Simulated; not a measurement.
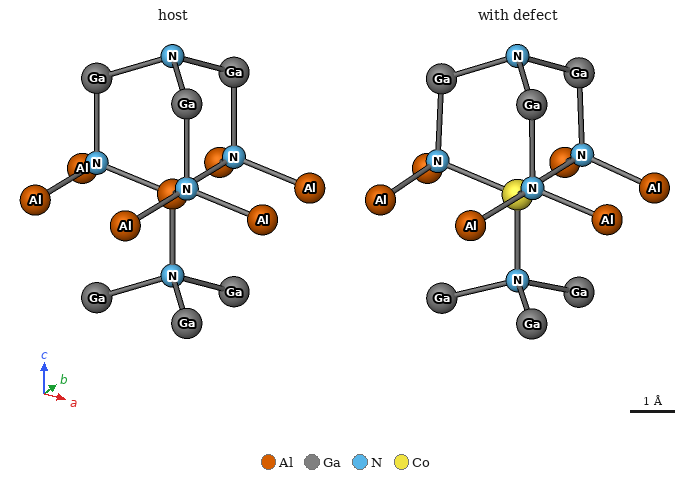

Left: perfect AlGaN$_{2}$. Right: the same region with one point defect, after relaxing the atoms in a supercell of 36 sites. A ball-and-stick model of the atoms within 3.3 Å of one point, seen slightly off an axis.

Level of theory: DFT PBE, scalar-relativistic, plane waves, PAW. (plane-wave cutoff 420 eV; k-point mesh 2 × 2 × 2; occupations gaussian; smearing width 0.01 eV; mesh shifted by (0.5, 0.5, 0.5); collinear spin) The cell is small and the k-mesh coarse, so the numbers are rough. A uniform background neutralises the charged cell. The axes drawn are those of the host's conventional cell.

**What kind of defect was made?**

An aluminium atom is replaced by cobalt.

The charge state of the cell is −1.

**How does the lattice respond?**

In the host the Al atom has 4 N at 1.91 to 1.92 Å; the Co atom ends with 4 N at 2.01 to 2.03 Å. Of the host's atoms, a nitrogen atom moves furthest from its site, by 0.12 Å. The cell's net moment is 3.00 μB.

Wall-clock times with 36 atoms in the input, where recorded: PBE single point, 8.2 s; PBE relaxation, 84 s. They ran on 4 threads of Arm Neoverse V1. The times give a sense of scale, and aren't a controlled comparison. The machines were shared with other jobs. The program was a development build.
